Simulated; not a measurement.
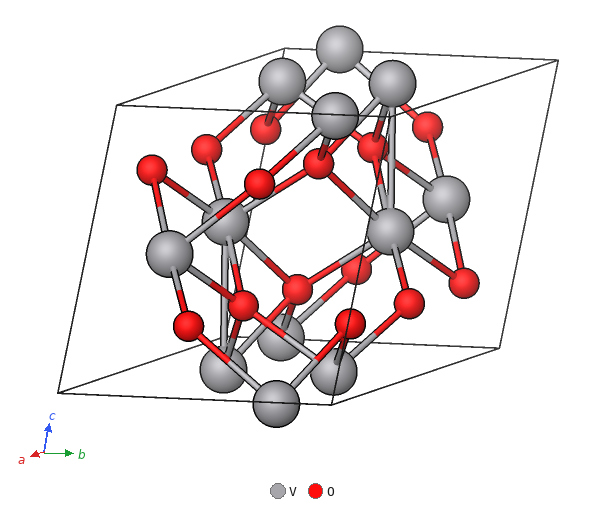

Drawn in the ball-and-stick manner and seen slightly off an axis. Atoms at the boundary of the conventional unit cell (the box) are drawn once for each face, edge or corner they touch.

Cell dimensions are a = 8.434 Å, b = 4.901 Å, c = 5.430 Å, α = 90.00°, β = 122.98°, γ = 90.00°.

The composition is V2O3.

State the lattice type.

Answer. Base-centred monoclinic.

State the space group and its number.

Answer. C2/c (No. 15), with V on 8f, O on 8f and O on 4e.

Starting structure: a structure as deposited in the Crystallography Open Database. The cell was then strained or its atoms displaced on purpose. The atoms were relaxed in a fixed cell with DFT, PBE, plane-wave PAW, scalar-relativistic, frozen cores.

At this level of theory the cell isn't at rest (compressed, at 9 GPa), so its distances can differ from those at equilibrium, the more so the softer the solid.

Timing: the run behind this (10 atoms in its input) took 74 s (wall time) on 4 threads of Intel Xeon Platinum 8488C (Sapphire Rapids), with a peak memory of 2 GiB. The host was shared, so the time is rough. The program was a development build.
